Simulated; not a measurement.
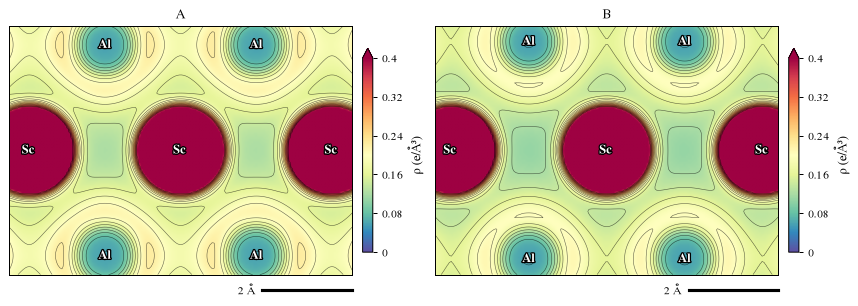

ScAl. The valence charge density (pseudo) of two cells that differ in size, on the (011̄) plane of each (indices in the axes of the calculation cell), at one length scale and on one colour scale: B has 20.3 Å³ an atom and A 18.6.

All numbers below come from an electronic-structure code, DFT r2SCAN, scalar-relativistic, plane waves, PAW.

Q: What does the compression do to the bonding and the properties?

A: From the larger cell to the smaller, Sc–Sc goes from 3.47 to 3.37 Å, and the density at its midpoint from 0.11 to 0.12 e/Å³; Sc–Al goes from 2.98 to 2.89 Å, and the density at its midpoint from 0.15 to 0.17 e/Å³; the pressure goes from −4.3 to 2.6 GPa.

Time and hardware: of two timed runs behind this (r2SCAN single point), the shorter took 25 s of wall time and the longer 29 s, on one thread of AMD EPYC (Zen 3). Shared hosts; development build.
